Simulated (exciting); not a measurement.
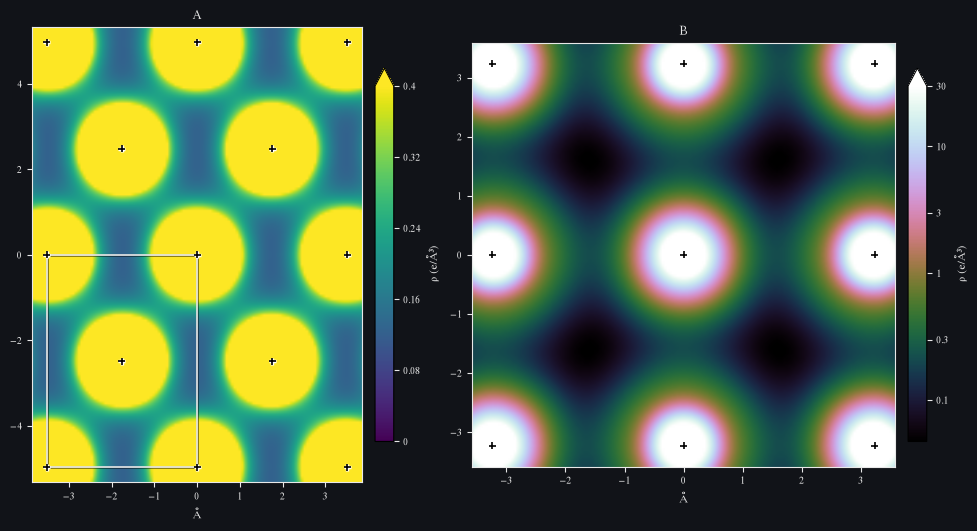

The total electron density of 2 systems, each on a plane through atoms (crosses mark nuclei in the plane).

Level of theory: exciting, Kohn-Sham DFT of a periodic cell, OLYP, all-electron LAPW+lo, shipped species files.

System 1: BiTe, the (001) plane of the conventional cell. Space group Fm-3m; spin-polarised.

System 2: Sn, the (11̄0) plane of the conventional cell. Space group Im-3m; a cell that goes back to a database of computed crystals (as listed there, or changed since), not necessarily the ambient phase.

```
CELL_PARAMETERS angstrom
3.51768 0.00000 0.00000
0.00000 3.51768 0.00000
0.00000 0.00000 3.51768
ATOMIC_POSITIONS crystal
Sn 0.00000 0.00000 0.00000
Sn 0.50000 0.50000 0.50000
```

Question: Which map belongs to which system?

Answer: Panel A is system 2, Sn: the plane holds Sn. Sn–Sn (3.05 Å): ρ at the midpoint is about 0.23 e/Å³. Panel B is system 1, BiTe: the plane holds Bi and Te. Bi–Te (3.23 Å): ρ at the midpoint is about 0.22 e/Å³.

Timing: of two timed runs behind this, the shorter took 30 s of wall time and the longer 2.3 min, on one thread of Intel Xeon Platinum 8375C (Ice Lake) or Intel Xeon Platinum 8488C (Sapphire Rapids). Of these: OLYP band structure, 2.3 min. Launch command: `OMP_NUM_THREADS=1 exciting_smp`. The hosts were shared, so the times are rough.
